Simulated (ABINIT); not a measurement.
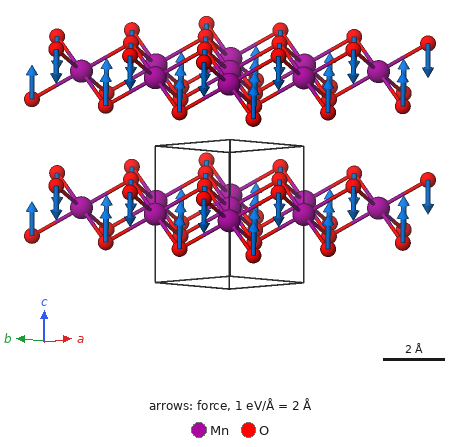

Starting geometry of solid MnO2 (set up in P-3m1) with the computed forces as blue arrows. A ball-and-stick model of the cell of the calculation, repeated 2 × 2 × 2 with one cell outlined, seen from a free direction.

The run lets cell and atoms move.

The calculation used Kohn-Sham DFT of a periodic cell, LDA, PseudoDojo NC SR LDA v0.4.1 standard (ABINIT 10.8.3).

Input file:
```
# Pseudopotentials
pp_dirpath "./"
pseudos "Mn.upf, O.upf"

# Structure
acell 2.8565781804 2.8565781805 4.6013740589 Angstrom
rprim
     1.0000000000     0.0000000000     0.0000000000
    -0.5000000000     0.8660254038     0.0000000000
     0.0000000000     0.0000000000     1.0000000000
ntypat 2
znucl 25 8
natom 3
typat 1 2 2
chkprim 0
chksymtnons 0
tolsym 1.0e-6
xred
            0.0            0.0            1/2
            1/3            2/3   0.7062925700
            2/3            1/3   0.2937074300

# Plane-wave basis
ecut 48.0
ecutsm 0.5

# k points
kptopt 1
ngkpt 8 8 4
nshiftk 1
shiftk 0.0 0.0 0.0

# Exchange and correlation
ixc 7

# Bands and occupations
nband 19
occopt 3
tsmear 0.05 eV

# Spin
nsppol 2
spinat
     0.0000000000     0.0000000000     4.0000000000
     0.0000000000     0.0000000000     0.0000000000
     0.0000000000     0.0000000000     0.0000000000

# SCF cycle
nstep 80
tolvrs 1.0e-12

# Output
iomode 3
prteig 0
prtebands 0
prtwf 0
prtden 0

# Relaxation
ionmov 2
optcell 2
ntime 50
tolmxf 2.0e-5
dilatmx 1.08
```

Run as
```bash
mpirun --bind-to none -np 4 abinit run.abi > log 2>&1
```

**Is this structure relaxed? If not, where do the atoms go?**

It isn't relaxed: the largest force vector, on O atoms, is 0.59 eV/Å. Measured relative to the changing cell, the final displacements run against the starting forces (cosine between the two patterns −1.00). The largest moves relative to the cell, 0.035 Å, are those of O atoms. Mn stays in place. The drawn cell changes as follows: a = b 2.857 → 2.816 Å (−1.4 %), c 4.601 → 4.372 Å (−5.0 %); the volume changes by −7.7 %. Some distances before and after: Mn–O 1.903 → 1.876 Å. The space group stays P-3m1 (No. 164). The energy falls by 14.9 meV per atom in 10 geometry steps. The largest force component goes from 0.59 to 0.00036 eV/Å. The pressure goes from −8.98 to 0.00 GPa. The run took 10 min on 4 threads of Intel(R) Xeon(R) Platinum 8375C CPU @ 2.90GHz (Ice Lake) (shared host), peak memory 0.48 GiB.

Limits of the set-up: without a dispersion correction the spacing of layers or molecules that only dispersion holds together is unreliable; only the magnetic order of this start and cell was tried (total moment 3.0 μB per cell).
